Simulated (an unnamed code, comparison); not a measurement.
System: SnS₂ (trigonal layered), space group P-3m1 (No. 164).

Calculation (unnamed code): density functional and related methods for the ideal system with static nuclei, beside a published experiment.

- measurement pressure: 0.0001 GPa

The measurement: single-crystal XRD; single crystal, literature data.

Settings: LDA: 420 eV, k mesh 9×9×6, own relaxed cell; PBE+D3(BJ): 420 eV, k mesh 9×9×6, own relaxed cell; PBE: 420 eV, k mesh 9×9×6, own relaxed cell; PBEsol: 420 eV, k mesh 12×12×6, own relaxed cell; HSE06: 420 eV, k mesh 6×6×4, own relaxed cell.

Predict the lattice constant a (P-3m1, standard setting, hexagonal axes) by several levels of theory beside the measured value. The cases: LDA; PBE+D3(BJ); PBE; PBEsol; HSE06.

The measured value is 3.6456 ± 0.0004 Å. Nearest: PBEsol. From nearest to farthest: PBEsol 3.651 (+0.1 %); LDA 3.632 (−0.4 %); HSE06 3.662 (+0.5 %); PBE+D3(BJ) 3.669 (+0.7 %); PBE 3.703 (+1.6 %) (values in Å). The measurement lies within the span of the levels: LDA falls short and PBE overshoots, the usual pattern of over- and underbinding.

| source | lattice constant (Å) |
| --- | --- |
| LDA | 3.632 |
| PBE+D3(BJ) | 3.669 |
| PBE | 3.703 |
| PBEsol | 3.651 |
| HSE06 | 3.662 |
| measured | 3.646 |

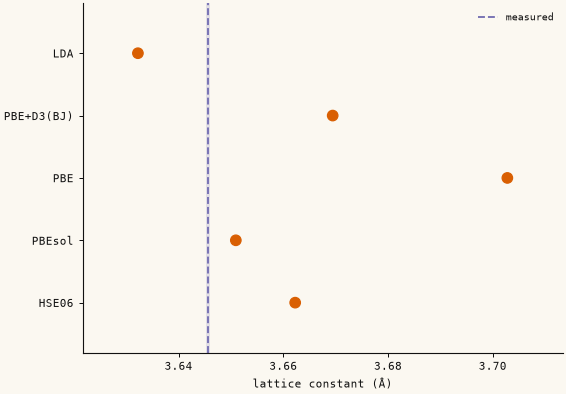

Caveats: measured value quoted from an earlier experiment; about the measurement and the calculation: same in-plane lattice constant of the same 2T phase; measured at ambient conditions, computed for static nuclei; runs made as convergence tests (coarser mesh, lower cutoff, thinner slab) are left out here.

Notes kept with the whole set of runs made for this paper; some concern runs or levels that aren't shown here:
- Warning in the output of PBE+D3(BJ), cutoff lowered to 240 eV probe on 6×6×4, PBE+D3(BJ), cutoff lowered to 240 eV relax on 9×9×6, PBE+D3(BJ), cutoff lowered to 240 eV tight on 9×9×6: Warning: basis.ecutwfc = 240 eV is below the records' recommended 420 eV, and the density's cutoff is lower with it unless basis.ecutrho_ratio is high enough to keep the records' density cutoff: compare with a run at a higher cutoff
- The levels marked 'coarse k mesh' or 'cutoff lowered' are unconverged on purpose, to show what the saving costs.
- The runs used are flagged as follows: the cutoff lies below the one recommended for the datasets (PBE+D3(BJ), cutoff lowered to 240 eV probe on 6×6×4, PBE+D3(BJ), cutoff lowered to 240 eV relax on 9×9×6, PBE+D3(BJ), cutoff lowered to 240 eV tight on 9×9×6).
- A check of the database entry that serves as start cell says: differs from other determinations; not checked by hand. It is no reference to that extent; relaxed levels don't depend on it.
- No r2SCAN level is shown for this crystal: those runs are withheld from this collection, and values built on them are left out with them.

Run times: 17 of the runs behind this (unnamed code; inputs of 3 atoms) took 1.3 s to 3.6 min of wall time each (median 19 s), on 1 to 4 threads of various Arm Neoverse and Intel Xeon processors. Of these: PBE+D3(BJ) single point (2 runs), 1.3 to 1.9 s each on one thread; PBEsol single point, 1.7 s on one thread; LDA cell relaxation (2 runs), 10 to 19 s each on 2 threads; PBE+D3(BJ) cell relaxation (5 runs), 8 to 56 s each on one thread; PBE cell relaxation, 31 s on 2 threads; HSE06 cell relaxation (2 runs), 37 s to 3.6 min each on 4 threads. Launch command of the longest: `dft run input.yaml --threads 4 --pin off --max-ram 10240MiB --backend cpu --events-out ev --progress --plain --runs-dir out`. This isn't a like-for-like benchmark. The hosts were shared, and the unnamed code was a development build.
